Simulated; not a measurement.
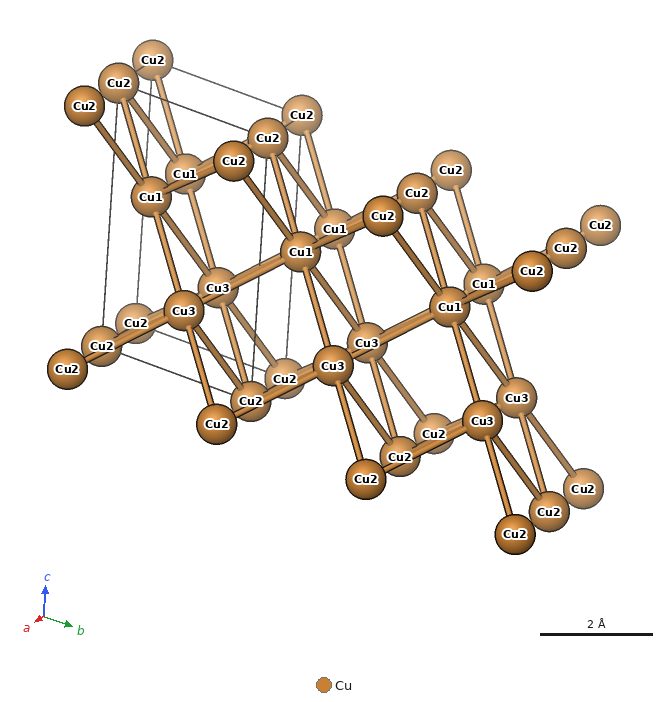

Fig. 1: The starting structure (ball-and-stick view of the cell of the calculation, repeated 2 × 3 × 1, seen slightly off an axis; atoms are numbered from 1 in the order of the input).

Cu: geometry relaxation

The run: geometry relaxation of Cu (Im-3m, 3 atoms in the cell). Method and program: DFT PBE, scalar-relativistic, plane waves, PAW, no spin polarisation.

The structure derives from a Materials Project entry. It belongs to a series of runs on one base structure; here: 3 of 3 Au sites taken by Cu, cell and atoms relaxed. Figures and captions count atoms from 1; the log counts them from 0 in places.

### The program's output
```
Engine: dft, x86_64-unknown-linux-gnu
Pseudopotentials: kind: paw
Pseudopotential: Cu, paw, valence charge 19, recommended cutoff 420 eV (normal), Cu.paw
Functional definition: PBE
  parameter kappa = 0.804
  parameter beta = 0.06672455060314922
  exchange = pbe_x(kappa = kappa, mu = beta*pi^2/3)
  correlation = pbe_c(beta = beta)
Crystal: 3 atoms, lattice volume = 36.031 Å³
Basis set: ecut = 420 eV, 699 PW (Γ), exchange–correlation on 40×40×64 points (8 copies of the dense FFT grid, shifted against one another)
Bands: 35, of which v1, the nominal top of the filled ones, is band 29 counted from 1 (28 counted from 0)
Symmetry: 48 space group operations
Space group: Im-3m (ITA 229), of the structure as read, at distance tolerance 3.3e-5 Å
k-points: 244 of 2744
Non-local potential: Cu, projectors of the file, l = 0: 3, l = 1: 2, l = 2: 3, l = 3: 1
PAW form: soft (Blöchl's): semilocal exchange-correlation on the pseudo side does not see the compensation charge
PAW one-centre angular grid: Cu, 590 points (default); XC on 64 Gauss nodes
Initial density: superposition of atomic densities (neutral atoms: chi_scale 0, normalization atom), corrected by the library's trained network
Initial wavefunctions: pseudopotential atomic-orbital guess
Functional: x = pbe(κ = 0.804, μ = 0.2195149727645171), c = pbe(β = 0.06672455060314922)
SCF iter   1: F=—  HF=-19875.415363 eV  |F-HF|=—  |Δ(HF+E_count)|=         —  Δρ=7.96e-4  dr2=3.61e-5  ethr=1.77e-3  ⟨swp⟩=5.3  Hψ=27801  notcnv=0  defer=106
preconditioner: auto → Kerker (q_TF=auto, 2.945 Å⁻¹)  [metal: Δε(μ)=0.016 eV  Ē_g=10.834 eV  σ=0.100 eV  W_gap=0.09  n_scr=12 (ndim 8)  ℏωp=35.5 eV  f_vac=0.000  D(μ)=1.17/eV (n_scr^D=10)]
SCF iter   2: F=—  HF=-19875.415758 eV  |F-HF|=—  |Δ(HF+E_count)|=   3.95e-4  Δρ=4.94e-4  dr2=2.50e-5  ethr=6.33e-8  ⟨swp⟩=3.0  Hψ=22323  notcnv=0  defer=118
SCF iter   3: F=—  HF=-19875.415797 eV  |F-HF|=—  |Δ(HF+E_count)|=   3.92e-5  Δρ=2.65e-4  dr2=4.91e-6  ethr=4.38e-8  ⟨swp⟩=2.0  Hψ=12122  notcnv=0  defer=118
SCF iter   4: F=—  HF=-19875.415815 eV  |F-HF|=—  |Δ(HF+E_count)|=   1.76e-5  Δρ=4.39e-5  dr2=2.23e-7  ethr=8.61e-9  ⟨swp⟩=2.0  Hψ=12199  notcnv=0  defer=118
iter 5 did not close the SCF: its close was put off for the readings that it lacked (scf_convergence_deferred on its scf_iter line)
SCF iter   5: F=-19875.415815 eV  HF=-19875.415815 eV  |F-HF|=1.33e-8  |Δ(HF+E_count)|=   1.84e-7  Δρ=9.06e-6  dr2=1.48e-8  ethr=3.92e-10  ⟨swp⟩=2.0  Hψ=10991  notcnv=0  defer=118
SCF iter   6: F=-19875.415815 eV  HF=-19875.415815 eV  |F-HF|=8.84e-10  |Δ(HF+E_count)|=   1.49e-8  Δρ=1.73e-6  dr2=7.16e-10  ethr=2.59e-11  ⟨swp⟩=7.6  Hψ=48253  notcnv=0
SCF 1 converged in 6 iterations: F = -19875.415815 eV  dr2 = 7.16e-10
  greatest PAW one-centre occupation: 1.000 electrons in one spin orbital (limit 2), on the Cu atom at site 2 (counted from 0), in its partial waves of l = 0
relax step   1: F+E_penalty+E_count = -19875.41581510 eV  Δ(F+E_penalty+E_count) = +0.000e0 eV  max|allowed force component| = 6.778e-28 eV/Å  Δτ_max = 0.0000 Å  P = -0.040 GPa  Ω = 36.031 Å³  (6 SCF iters, dr2 threshold 1.00e-7 eV, accepted)
Initial density: handed on by an earlier stage of this run
Initial wavefunctions: pseudopotential atomic-orbital guess (no wavefunctions were taken with the density)
iter 1 solved again at ethr=1.59e-9 eV; its pass at ethr=3.10e-3 eV (dr2=9.04e-7 eV) is discarded
SCF iter   1: F=—  HF=-19875.415815 eV  |F-HF|=—  |Δ(HF+E_count)|=         —  Δρ=1.81e-6  dr2=8.79e-10  ethr=1.59e-9  ⟨swp⟩=3.8  Hψ=54854  notcnv=0
preconditioner: auto → Kerker (q_TF=auto, 2.945 Å⁻¹)  [metal: Δε(μ)=0.015 eV  Ē_g=10.834 eV  σ=0.100 eV  W_gap=0.09  n_scr=12 (ndim 8)  ℏωp=35.5 eV  f_vac=0.000  D(μ)=1.17/eV (n_scr^D=10)]
SCF iter   2: F=—  HF=-19875.415815 eV  |F-HF|=—  |Δ(HF+E_count)|=   1.87e-7  Δρ=1.55e-6  dr2=7.19e-10  ethr=1.54e-12  ⟨swp⟩=2.1  Hψ=15514  notcnv=0
iter 3 did not close the SCF: its close was put off for the readings that it lacked (scf_convergence_deferred on its scf_iter line)
SCF iter   3: F=-19875.415815 eV  HF=-19875.415815 eV  |F-HF|=1.09e-11  |Δ(HF+E_count)|=  1.31e-10  Δρ=5.09e-7  dr2=5.31e-11  ethr=1.26e-12  ⟨swp⟩=2.3  Hψ=12135  notcnv=0
iter 4 did not close the SCF: its close was put off for the readings that it lacked (scf_convergence_deferred on its scf_iter line)
SCF iter   4: F=-19875.415815 eV  HF=-19875.415815 eV  |F-HF|=0.00e0  |Δ(HF+E_count)|=  1.82e-11  Δρ=1.72e-7  dr2=8.51e-12  ethr=1.00e-12  ⟨swp⟩=1.0  Hψ=8540  notcnv=0
iter 5 did not close the SCF: its close was put off for the readings that it lacked (scf_convergence_deferred on its scf_iter line)
SCF iter   5: F=-19875.415815 eV  HF=-19875.415815 eV  |F-HF|=3.64e-12  |Δ(HF+E_count)|=  7.28e-12  Δρ=9.48e-8  dr2=1.68e-12  ethr=1.00e-12  ⟨swp⟩=1.0  Hψ=8540  notcnv=0
iter 6 did not close the SCF: its close was put off for the readings that it lacked (scf_convergence_deferred on its scf_iter line)
SCF iter   6: F=-19875.415815 eV  HF=-19875.415815 eV  |F-HF|=3.64e-12  |Δ(HF+E_count)|=  7.28e-12  Δρ=2.70e-8  dr2=1.59e-13  ethr=1.00e-12  ⟨swp⟩=1.0  Hψ=8540  notcnv=0
SCF iter   7: F=-19875.415815 eV  HF=-19875.415815 eV  |F-HF|=3.64e-12  |Δ(HF+E_count)|=  3.64e-12  Δρ=3.46e-9  dr2=3.43e-15  ethr=1.00e-12  ⟨swp⟩=2.6  Hψ=26519  notcnv=0
SCF 2 converged in 7 iterations: F = -19875.415815 eV  dr2 = 3.43e-15
relax step   2: F+E_penalty+E_count = -19875.41581510 eV  Δ(F+E_penalty+E_count) = -3.820e-10 eV  max|allowed force component| = 1.443e-28 eV/Å  Δτ_max = 0.0000 Å  P = -0.040 GPa  Ω = 36.031 Å³  stress off target by 1.44e-1 GPa  SCF on the basis re-selected at this cell (its energy is not comparable with the rows above)  (7 SCF iters)
```

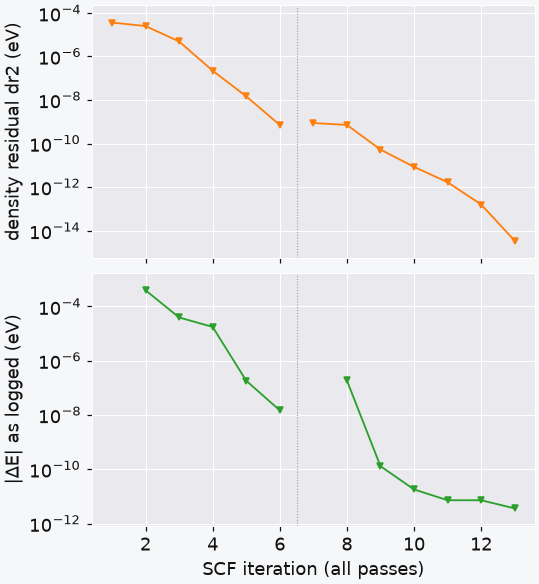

Fig. 2: Convergence of the self-consistent field: density residual dr2 and size of the energy change against the SCF iteration. The dotted lines part the SCF passes of the relaxation: geometry steps, rejected trials and re-solves on a re-selected basis. The passes take 6 and 7 iterations.

```
basis re-selected at this cell: Δ(F+E_penalty+E_count) = -3.820e-10 eV, ΔP = -0.000 GPa vs the last step (what re-selecting the basis moved, of the pressure what is left beyond the Pulay correction that the steps carried, after the strain that the cell walked since its last selection, with what the two solves' SCF thresholds leave and, on support functions, any second-order correction that the steps lacked; it is no measure of the basis error at this ecutwfc). This SCF's stress stands 1.44e-1 GPa from its target on what of the cell is left free (relax.cell.stress_tol is 1.50e-1 GPa) and its largest allowed force component is 1.44e-28 eV/Å (relax.f_tol is 1.50e-2 eV/Å): within both
SCF converged after 7 iterations
Free energy (F): -19875.415815 eV
Harris-Foulkes:  -19875.415815 eV  (|F-HF|=3.64e-12)
Internal energy: -19875.409947 eV  (E = F + TS)
E sigma→0 (E₀):  -19875.412881 eV
Entropy (-TS):   -0.005868 eV (-1.956 meV/atom)
Fermi energy:    16.415625 eV
--- Per-component energies (eV) ---
  E_band       = -1095.799508
  E_kinetic    = 899.274338
  E_local      = -12242.953400  (includes V_loc(G=0)·N_el)
  E_nonlocal   = 1170.411839
  E_hartree    = 5390.372335
  E_xc         = -268.271786
  E_vxc        = -346.172236  (∫ρ·V_xc dr)
  E_paw        = -4989.492922  (= ΣΔE_a)
  E_vpaw       = -1357.105653  (= ΣTr[D̂ρ^β])
  E_aug_tail   = 0.000937  (compensation charges beyond the density's cutoff)
  E_ewald      = -9834.751288
  E_smearing   = -0.005868  (= −TS)
  E_closure    = 0.000000  (closes the sum)
  Σ components = -19875.415815   (vs F -19875.415815, Δ=0.00e0)
--- Forces (eV/Å), atoms counted from 1 ---
  atom   1  Cu     0.00000000     0.00000000     0.00000000
  atom   2  Cu     0.00000000     0.00000000     0.00000000
  atom   3  Cu     0.00000000     0.00000000     0.00000000
  max |Σ_I F_I| component: 2.16e-28 eV/Å
--- Stress (GPa, compression-positive) ---
       -0.144115      -0.000000       0.000000
       -0.000000       0.011528       0.000000
        0.000000      -0.000000       0.011528
  P = ⅓ Tr σ = -0.0404 GPa (-0.404 kbar)
--- Band table (eV; the first three rows and the last of 244) ---
  k-point 0: bands = ["-96.1255", "-96.1061", "-96.1061", "-53.5094", "-53.5094", "-53.4980", "-53.4980", "-53.4980", "-53.4980", "-53.4402", "-53.4391", "-53.4391", "7.1330", "12.0892", "12.0892", "12.5350", "12.5350", "13.3827", "13.3827", "13.3833", "14.1275", "14.1275", "14.1275", "14.1275", "14.3817", "14.3826", "14.5478", "14.5478", "17.3567", "17.3567", "27.5658", "27.5658", "27.5658", "27.5658", "30.9439"]
  k-point 1: bands = ["-96.1253", "-96.1077", "-96.1047", "-53.5125", "-53.5056", "-53.5031", "-53.5031", "-53.4926", "-53.4926", "-53.4409", "-53.4395", "-53.4395", "7.1763", "11.9744", "12.1152", "12.3749", "12.7087", "13.3826", "13.3826", "13.3919", "13.9803", "13.9803", "14.2839", "14.2839", "14.3698", "14.3868", "14.4432", "14.6437", "16.4870", "18.3735", "26.8119", "26.8119", "28.3960", "28.3960", "30.6507"]
  k-point 2: bands = ["-96.1248", "-96.1095", "-96.1035", "-53.5150", "-53.5076", "-53.5076", "-53.5010", "-53.4868", "-53.4868", "-53.4431", "-53.4408", "-53.4408", "7.3059", "11.7336", "12.0883", "12.2325", "12.8918", "13.3828", "13.3828", "13.4177", "13.8472", "13.8472", "14.3317", "14.3322", "14.4016", "14.4430", "14.4430", "14.7288", "15.8007", "19.4995", "26.1433", "26.1433", "29.2950", "29.2950", "30.4097"]
  k-point 243: bands = ["-96.1114", "-96.1113", "-96.1108", "-53.5378", "-53.5338", "-53.4936", "-53.4906", "-53.4857", "-53.4820", "-53.4804", "-53.4468", "-53.4431", "11.6847", "11.8371", "12.6381", "12.6553", "12.6913", "12.7169", "12.7642", "13.8804", "14.1930", "14.3703", "14.3921", "14.4930", "14.4957", "14.5085", "14.5102", "17.1142", "17.7267", "20.7829", "20.8895", "22.3698", "22.7355", "23.3012", "23.9432"]
--- Relaxed structure (1 steps of the walk, 1 accepted, 1 SCFs on fresh bases) ---
  F+E_penalty+E_count = -19875.41581510 eV   max|allowed force component| = 1.443e-28 eV/Å   (the final SCF, on the basis selected at the relaxed cell)
  cell:  # Å, volume = 36.0314 Å³
    - [0.0, 0.0, 2.8853386608]
    - [0.0, 2.8853386608, 0.0]
    - [-4.3280079912, -1.4426693304, -1.4426693304]
  atoms:
    - { symbol: Cu, position: [0.3333333333333333, 0.3333333333333333, 0.6666666666666666] }
    - { symbol: Cu, position: [0.0, 0.0, 0.0] }
    - { symbol: Cu, position: [0.6666666666666666, 0.6666666666666666, 0.3333333333333333] }
```

### Trajectory as extended XYZ (Å, eV, eV/Å), 2 frames, from step=1 to step=2
```
3
Lattice="0.0000 0.0000 2.8853 0.0000 2.8853 0.0000 -4.3280 -1.4427 -1.4427" Properties=species:S:1:pos:R:3:forces:R:3 step=1 energy=-19875.41582 pressure_GPa=-0.04
Cu   -2.8853    0.0000    0.0000    0.0000   0.0000   0.0000
Cu    0.0000    0.0000    0.0000    0.0000   0.0000   0.0000
Cu   -1.4427    1.4427    1.4427    0.0000   0.0000   0.0000
3
Lattice="0.0000 0.0000 2.8853 0.0000 2.8853 0.0000 -4.3280 -1.4427 -1.4427" Properties=species:S:1:pos:R:3:forces:R:3 step=2 energy=-19875.41582 pressure_GPa=-0.04
Cu   -2.8853    0.0000    0.0000    0.0000   0.0000   0.0000
Cu    0.0000    0.0000    0.0000    0.0000   0.0000   0.0000
Cu   -1.4427    1.4427    1.4427    0.0000   0.0000   0.0000
```

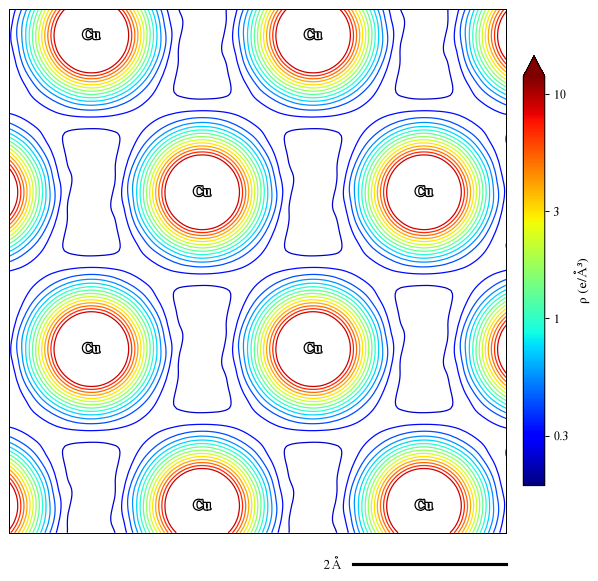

Fig. 3: Valence electron density on the (011) plane of the calculation cell. The plane passes through Cu nuclei. Cu–Cu (2.50 Å): the density is about 0.28 e/Å³ at the midpoint. Away from the nuclei the density in this plane falls to 0.18 e/Å³ at its lowest. The fields are those of the smooth PAW valence density.

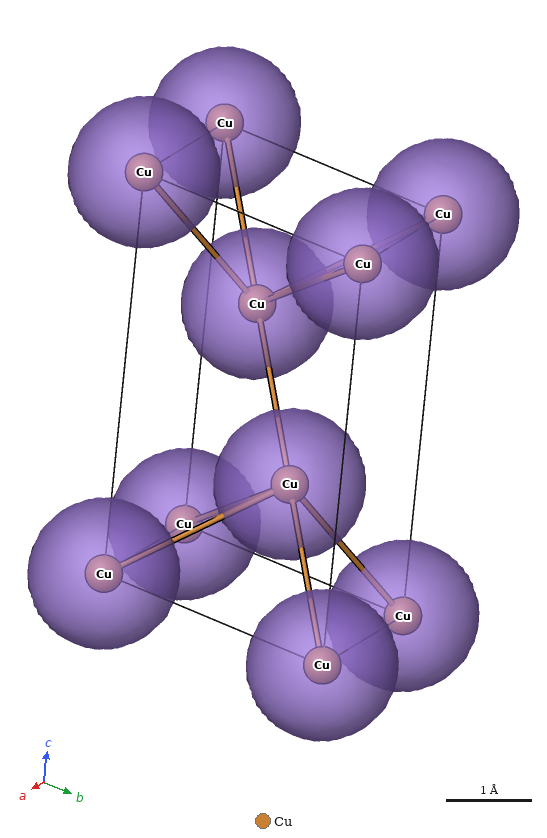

Fig. 4: Isosurface of the valence charge density (pseudo) at 0.6 e/Å³ (purple), seen slightly off an axis. Sticks mark near contacts. The outline is the calculation cell. At this value the density breaks into separate islands; it holds about 85 % of the electrons treated as valence (semicore included). It is pinched off along the Cu–Cu (2.50 Å) contacts. On the grid the lowest density along these lines, outside the cores, is 0.29 e/Å³ (Cu–Cu, 2.50 Å).

The run was set up as follows.

### The input
```yaml
crystal:
  lattice:
    - [0.0, 0.0, 2.8853386608]
    - [0.0, 2.8853386608, 0.0]
    - [-4.3280079912, -1.4426693304, -1.4426693304]
  atoms:
    - { symbol: Cu, position: [0.3333333333, 0.3333333333, 0.6666666667] }
    - { symbol: Cu, position: [0.0, 0.0, 0.0] }
    - { symbol: Cu, position: [0.6666666667, 0.6666666667, 0.3333333333] }
basis:
  ecutwfc: 420
kpoints:
  mp_grid: { grid: [14, 14, 14] }
hamiltonian:
  xc: pbe
scf:
  occupations: { method: gaussian, width: 0.1 }
output:
  forces: true
  stress: true
  eigenvalues: true
  write_density: true
  write_potential: true
  elf: true
  volumetric_format: npy
relax:
  adjacent_minimum: "off"
  f_tol: 0.015
  max_steps: 60
  cell: { stress_tol: 0.15 }
```

Command:
```bash
dft run input.yaml --threads 1 --pin off --max-ram 2560MiB --backend cpu --events-out ev --progress --plain --runs-dir out
```

### Summary

```tsv
quantity	value
outcome	converged
space group (tolerance 0.01 Å)	Im-3m (229)
electrons treated	57
free energy	−19875.4158 eV
Fermi energy	16.416 eV
gap on the k-point mesh	none (metallic)
pressure	−0.04 GPa
final volume	36.03 Å³
largest force (length of the vector) at the end	under 0.001 eV/Å
final cell	a = 2.885 Å, b = 2.885 Å, c = 4.785 Å, α = 107.55°, β = 107.55°, γ = 90.00°
hardware	1 thread of AMD EPYC (Zen 3), 176 GiB of memory available, shared host
wall time	36 s
peak memory	0.57 GiB
```
